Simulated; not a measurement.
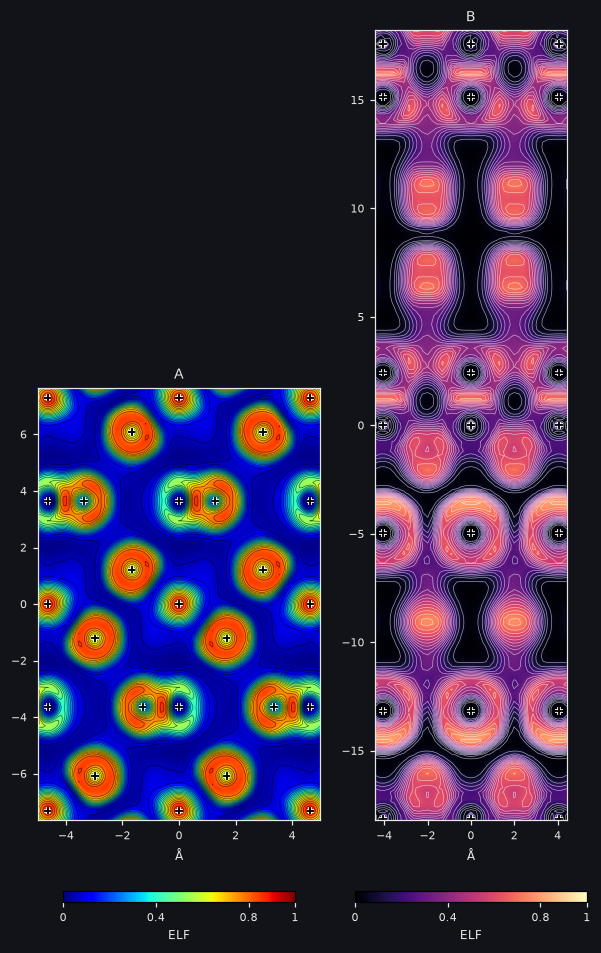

The electron localisation function of 2 systems, each on a plane through atoms (crosses mark nuclei in the plane).

The calculation used DFT PBEsol, scalar-relativistic, plane waves, PAW.

System 1: GaGeTe, the (100) plane of the conventional cell. Space group R-3m; a structure from a database of computed crystals, not necessarily the ambient phase; changed on purpose from its base cell (volume × 1.03, shape and atoms relaxed).

```cif
data_structure
_symmetry_space_group_name_H-M 'P 1'
_symmetry_Int_Tables_number 1
_cell_length_a 4.0640
_cell_length_b 4.0640
_cell_length_c 35.7259
_cell_angle_alpha 90.000
_cell_angle_beta 90.000
_cell_angle_gamma 120.000
_cell_volume 511.01
loop_
_atom_site_label
_atom_site_type_symbol
_atom_site_fract_x
_atom_site_fract_y
_atom_site_fract_z
_atom_site_occupancy
Ga1 Ga 0.00000 0.00000 0.25391 1
Ga2 Ga 0.66667 0.33333 0.58724 1
Ga3 Ga 0.33333 0.66667 0.92057 1
Ga4 Ga 0.66667 0.33333 0.07943 1
Ga5 Ga 0.33333 0.66667 0.41276 1
Ga6 Ga 0.00000 0.00000 0.74609 1
Ge1 Ge 0.00000 0.00000 0.32214 1
Ge2 Ge 0.66667 0.33333 0.65547 1
Ge3 Ge 0.33333 0.66667 0.98881 1
Ge4 Ge 0.66667 0.33333 0.01119 1
Ge5 Ge 0.33333 0.66667 0.34453 1
Ge6 Ge 0.00000 0.00000 0.67786 1
Te1 Te 0.00000 0.00000 0.11480 1
Te2 Te 0.66667 0.33333 0.44813 1
Te3 Te 0.33333 0.66667 0.78146 1
Te4 Te 0.66667 0.33333 0.21854 1
Te5 Te 0.33333 0.66667 0.55187 1
Te6 Te 0.00000 0.00000 0.88520 1
```

System 2: FeCO$_{3}$, the (010) plane of the conventional cell. Space group R-3c; changed on purpose from its base cell (volume × 0.97, shape and atoms relaxed); computed pressure about 4 GPa in this cell; spin-polarised.

```xyz
30
Lattice="4.6485 0.0000 0.0000 -2.3242 4.0257 0.0000 0.0000 0.0000 14.6033" Properties=species:S:1:pos:R:3 pbc="T T T"
Fe    0.0000    2.6838    2.4339
Fe    0.0000    0.0000    7.3017
Fe    2.3243    1.3419   12.1694
Fe    0.0000    0.0000    0.0000
Fe    2.3243    1.3419    4.8677
Fe    0.0000    2.6838    9.7356
C     2.3243    1.3419    1.2169
C     0.0000    2.6838    6.0848
C     0.0000    0.0000   10.9525
C     0.0000    0.0000    3.6508
C     2.3243    1.3419    8.5185
C     0.0000    2.6838   13.3864
O     3.6135    1.3419    1.2169
O     1.2892    2.6838    6.0848
O     1.2892    0.0000   10.9525
O     1.6796    2.4584    1.2169
O    -0.6446    3.8003    6.0848
O    -0.6446    1.1165   10.9525
O     1.6796    0.2254    1.2169
O    -0.6446    1.5673    6.0848
O     1.6796    2.9092   10.9525
O     3.3593    0.0000    3.6508
O     1.0350    1.3419    8.5185
O    -1.2892    2.6838   13.3864
O    -1.6796    2.9092    3.6508
O     2.9689    0.2254    8.5185
O     0.6446    1.5673   13.3864
O     0.6446    1.1165    3.6508
O     2.9689    2.4584    8.5185
O     0.6446    3.8003   13.3864
```

Question: Which map belongs to which system?

Answer: Panel A is system 2, FeCO$_{3}$: the plane holds Fe, C and O. C–O (1.29 Å): the ELF peaks at about 0.85 between the atoms. Panel B is system 1, GaGeTe: the plane holds Ga, Ge and Te. Ga–Ge (2.44 Å): the ELF peaks at about 0.75 between the atoms.

One of the runs behind this, the PBEsol fixed-volume relaxation (6 atoms in its input), took 5.2 min (wall time) on 2 threads of Intel Xeon Platinum 8259CL (Skylake/Cascade Lake), with a peak memory of 1.4 GiB. Command: `dft run input.yaml --threads 2 --pin off --max-ram 5120MiB --backend cpu --events-out ev --progress --plain --runs-dir out`. The host was shared with other jobs. The program was a development build.
